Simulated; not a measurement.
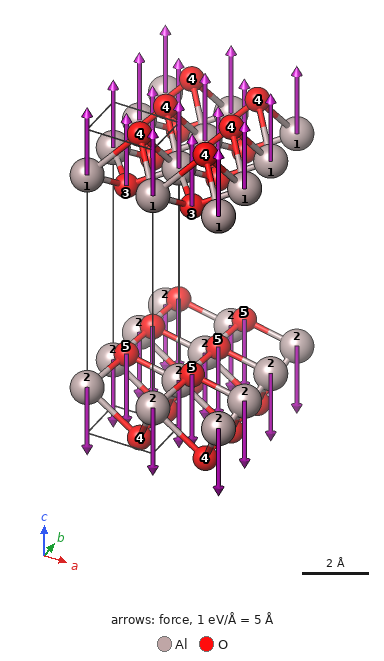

Starting geometry of a crystal of Al2O3 (set up in P-6m2) with the computed forces as purple arrows. A ball-and-stick model of the cell of the calculation, repeated 2 × 3 × 1 with one cell outlined, seen slightly off an axis.

The run lets the atoms move in a fixed cell. The cell is held at a strain of 4.0 % (uniaxial).

Level of theory: Kohn-Sham DFT of a periodic cell, PBE, built-in PAW.

Input file:
```yaml
crystal:
  lattice:
    - [2.8843249483, 0.0, 0.0]
    - [-1.4421624742, 2.497898678, 0.0]
    - [0.0, 0.0, 9.7102246384]
  atoms:
    - { symbol: Al, position: [0.0, 0.0, 0.85000767] }
    - { symbol: Al, position: [0.0, 0.0, 0.14999233] }
    - { symbol: O, position: [0.3333333333, 0.6666666667, 0.77768308] }
    - { symbol: O, position: [0.6666666667, 0.3333333333, 0.0] }
    - { symbol: O, position: [0.3333333333, 0.6666666667, 0.22231692] }
hamiltonian:
  xc: pbe
  pseudopotentials: { kind: paw }
kpoints:
  mp_grid: { grid: [9, 9, 3] }
scf:
  occupations: { method: fermi_dirac, width: 0.05 }
output:
  forces: true
  stress: true
  eigenvalues: true
relax:
  f_tol: 0.01
  max_steps: 40
```

Run as
```bash
dft run input.yaml --threads 2 --pin off --max-ram 5632MiB --backend cpu --events-out ev --progress --plain --runs-dir out
```

**What follows when this structure is relaxed?**

It isn't relaxed: the largest force vector, on O atoms, is 0.47 eV/Å. The atoms end up moving mostly along the starting forces (cosine between the two patterns 0.99). Over 3 accepted moves (4 points after the start) the energy falls by 63.6 meV per cell of the calculation. The largest force component goes from 0.47 to 0.00065 eV/Å. 1 step only repeated the SCF at the same geometry. The largest moves, 0.081 Å, are those of O3 and O5. O3 goes along +c. Largest moves by element: O 0.081 Å, Al 0.056 Å. The lattice vectors keep their values. Some distances before and after: Al1–O4 2.212 → 2.176 Å, Al1–O3 1.807 → 1.798 Å. Among the angles between lasting bonds that change: Al1–O4–Al2 82.3° → 80.1°. The space group stays P-6m2 (No. 187). The run took 2.8 s on 2 threads of AMD EPYC 9B45 (Zen 5), on a shared host, peak memory 0.42 GiB.
